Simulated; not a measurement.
A structure file:

```
CELL_PARAMETERS angstrom
3.27663 0.00000 0.00000
-1.63832 2.83764 0.00000
0.00000 0.00000 12.73984
ATOMIC_POSITIONS crystal
Mo 0.66667 0.33333 0.25000
Mo 0.33333 0.66667 0.75000
Se 0.33333 0.66667 0.38145
Se 0.66667 0.33333 0.88145
Se 0.33333 0.66667 0.11855
Se 0.66667 0.33333 0.61855
```

Before looking at a picture, describe the arrangement of atoms.

It has the composition MoSe2. The structure has P6_3/mmc (No. 194) symmetry and a primitive hexagonal lattice. The arrangement is known as 2H molybdenite (MoS₂) type. In the cell are 2 Mo, 4 Se, which makes 2 formula units. The polyhedra are MoSe6 trigonal prisms; they share edges. Around each Mo lie six Se in a trigonal prismatic arrangement at 2.53 Å. The coordination shell of Se holds three Mo in a trigonal pyramidal arrangement at 2.53 Å. Some metal-metal contacts may not be counted. The contacts within bonding distance build MoSe2 layers parallel to (001).

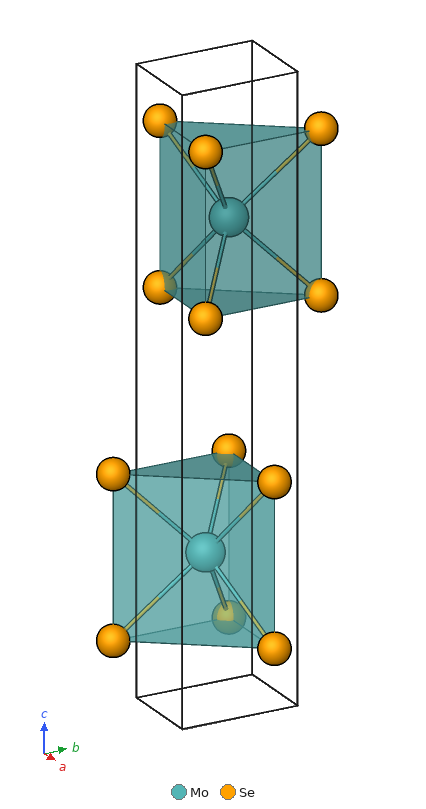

Figure: polyhedral view slightly off an axis. The parallelepiped is the conventional unit cell. A few atoms beyond the faces are included.

Its origin is a structure listed in the Materials Project. Earlier steps of the study may have refined or changed the cell and positions. It went into a calculation with the program.

The run behind this (6 atoms in its input, 2 SCF iterations) needed 59 s of wall time on one thread of Intel Xeon at 2.7 GHz, with a peak memory of 0.49 GiB. Command: `dft run input.yaml --threads 1 --pin off --max-ram 2560MiB --backend cpu --events-out ev --progress --plain --runs-dir out`. The host was shared, so the time is rough. The program was a development build.
